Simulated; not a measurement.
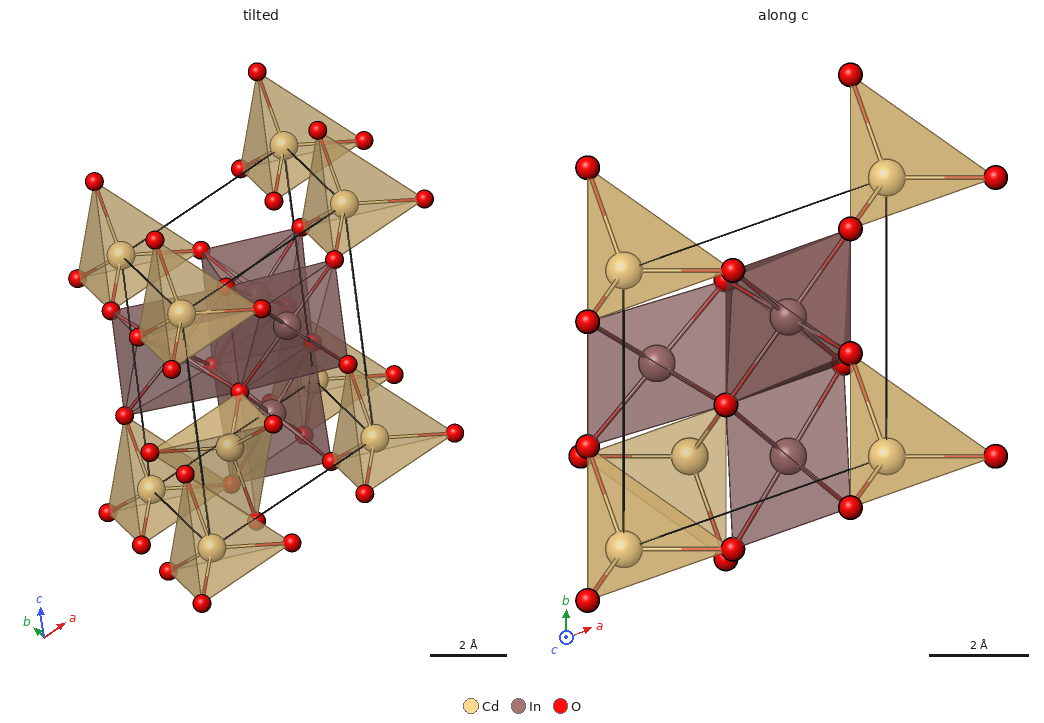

We look at a polyhedral model of the crystal slightly off an axis and along the c axis. The frame is the simulation cell; atoms at its boundary are shown with their periodic copies. Some neighbours outside the box are added.

Input deck:
```yaml
crystal:
  lattice:
    - [0.0, 4.600362849, 4.600362849]
    - [4.600362849, 0.0, 4.600362849]
    - [4.600362849, 4.600362849, 0.0]
  atoms:
    - { symbol: Cd, position: [0.0, 0.0, 0.0] }
    - { symbol: Cd, position: [0.25, 0.25, 0.25] }
    - { symbol: In, position: [0.625, 0.625, 0.625] }
    - { symbol: In, position: [0.125, 0.625, 0.625] }
    - { symbol: In, position: [0.625, 0.625, 0.125] }
    - { symbol: In, position: [0.625, 0.125, 0.625] }
    - { symbol: O, position: [0.8618762711, 0.8618762711, 0.8618762711] }
    - { symbol: O, position: [0.8356288134, 0.3881237289, 0.3881237289] }
    - { symbol: O, position: [0.8618762711, 0.8618762711, 0.4143711866] }
    - { symbol: O, position: [0.3881237289, 0.8356288134, 0.3881237289] }
    - { symbol: O, position: [0.4143711866, 0.8618762711, 0.8618762711] }
    - { symbol: O, position: [0.3881237289, 0.3881237289, 0.3881237289] }
    - { symbol: O, position: [0.8618762711, 0.4143711866, 0.8618762711] }
    - { symbol: O, position: [0.3881237289, 0.3881237289, 0.8356288134] }
kpoints:
  mp_grid: { grid: [6, 6, 6] }
  band_path:
    path:
      - [[0.0, 0.0, 0.0], [0.5, 4.064362665533e-17, 0.5], [0.625, 0.25, 0.625]]
      - [[0.375, 0.375, 0.75], [0.0, 0.0, 0.0], [0.5, 0.5, 0.5], [0.5, 0.25, 0.75], [0.5, 4.064362665533e-17, 0.5]]
    npoints: 10
hamiltonian:
  xc: pbe
scf:
  occupations: { method: fermi_dirac, width: 0.02 }
  n_extra_bands: 7
output:
  forces: true
  stress: true
  eigenvalues: true
```
Run as:
```sh
dft run input.yaml --threads 4 --pin off --max-ram 7372MiB --backend cpu --events-out ev --progress --plain --runs-dir out
```

Theory: DFT, PBE, plane waves, PAW. Numerical settings: cutoff 420 eV, k-point mesh 6×6×6, Fermi-Dirac smearing of 0.02 eV, no spin polarisation.

Question: What is the electronic character?

Answer: A semiconductor at this level, with a gap of 1.07 eV, indirect; the smallest direct gap is 1.13 eV.

Question: Which way would the volume go on relaxing?

Answer: The computed pressure is 5.4 GPa (compressed: it would expand).

Its origin is a structure as deposited in the Crystallography Open Database. Earlier steps of the study may have refined or changed the cell and positions. It was run through an electronic-structure code as a DFT input.

At this level of theory the cell isn't at rest (compressed, at 5 GPa), so its distances can differ from those at equilibrium, the more so the softer the solid.

The PBE band structure behind this (14 atoms in its input) took 12 s of wall time on 4 threads of Arm Neoverse V1, with a peak memory of 0.89 GiB. The host was shared, so the time is rough. The program was a development build.
